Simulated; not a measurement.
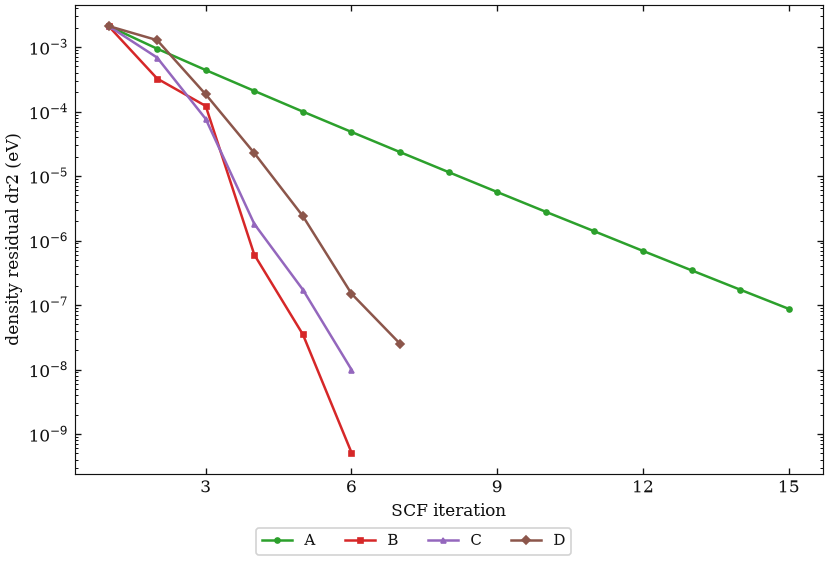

The same cell was run with different SCF settings; each curve is one run.
System: SiO₂ (Pbcn, 12 atoms in the cell).
Method: DFT, PBE, PAW, plane waves, scalar-relativistic; cutoff 420 eV, 5×4×4 k-mesh, Fermi–Dirac smearing of 0.03 eV.
All start from atomic densities corrected by a trained network.

A: linear mixing, beta 0.3, no preconditioner
B: Broyden, beta 0.7, history 8, no preconditioner
C: default SCF settings
D: Anderson, beta 0.2, history 8, no preconditioner

Q: How did each run end?

A: Run B converged in 6 iterations. Run C converged in 6 iterations. Run D converged in 7 iterations. Run A converged in 15 iterations.

The converged runs agree in energy within 1 meV per atom.

Time and hardware: 4 timed runs behind this (inputs of 12 atoms) needed 3.5 to 5.5 s of wall time each, on 2 threads of Arm Neoverse V2. The hosts were shared, so the times are rough. The program was a development build.
